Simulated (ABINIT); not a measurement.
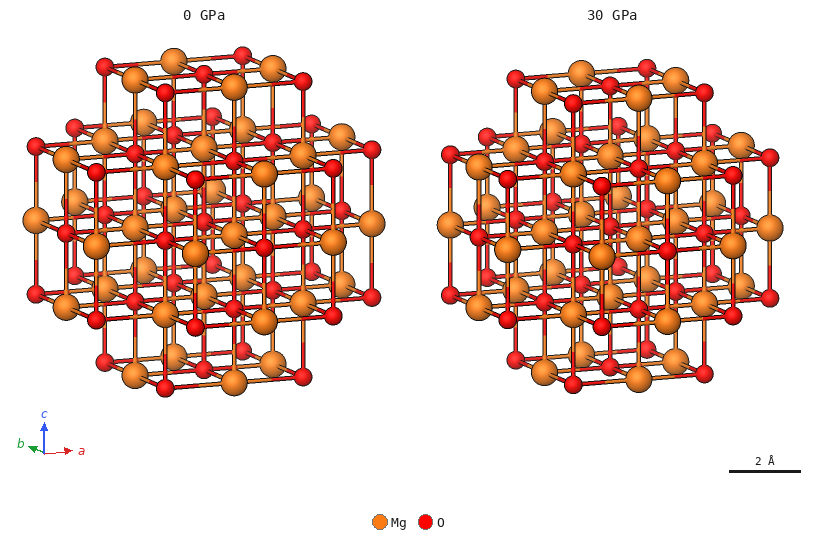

A crystal of MgO (set up in Fm-3m), relaxed (cell and atoms) at several target pressures. The picture shows the first and the last member. A ball-and-stick model of the conventional cell (4 times the calculation's cell), seen slightly off an axis. Lengths and directions refer to the drawn axes.

Computed with ABINIT 10.8.3: PBE, JTH PAW PBE v2.0. Settings: plane-wave cutoff 625.9 eV; k-point mesh 11 × 11 × 11; occupations fermi-dirac; smearing width 0.05 eV; no spin polarisation.

| pressure (GPa) | volume (Å³/atom) | a (Å) |
| --- | --- | --- |
| 0 | 9.643 | 4.257 |
| 5 | ? | ? |
| 10 | 9.084 | 4.173 |
| 20 | 8.655 | 4.106 |
| 30 | 8.308 | 4.051 |

Question: Fill in the missing row.

Answer: Murnaghan's form V = V₀(1 + B′P/B₀)^(−1/B′), with V₀ = 9.643 Å³ from the row at zero pressure, fits the other rows with B₀ = 149 GPa and B′ = 3.86 (largest miss 0.001 Å³). At 5 GPa it gives 9.643 × (1 + 3.86 × 5/149)^(−1/3.86) = 9.343 Å³ per atom. The calculation gives 9.342 Å³/atom (a = 4.212 Å). The estimate is 0.001 Å³/atom too high. From the first member to the last: Mg–O 2.128 → 2.025 Å.

The whole series:

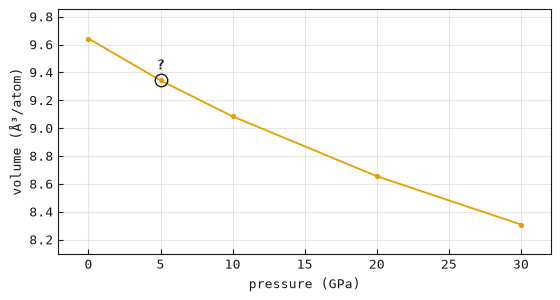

Whether another phase lies lower wasn't checked.

Cost: 5 timed runs behind this (PBE cell relaxation; inputs of 2 atoms) took 55 to 75 s of wall time each (median 70 s), on one thread of Arm Neoverse V1. Launch command: `abinit run.abi > log 2>&1`. The hosts were shared, so the times are rough.
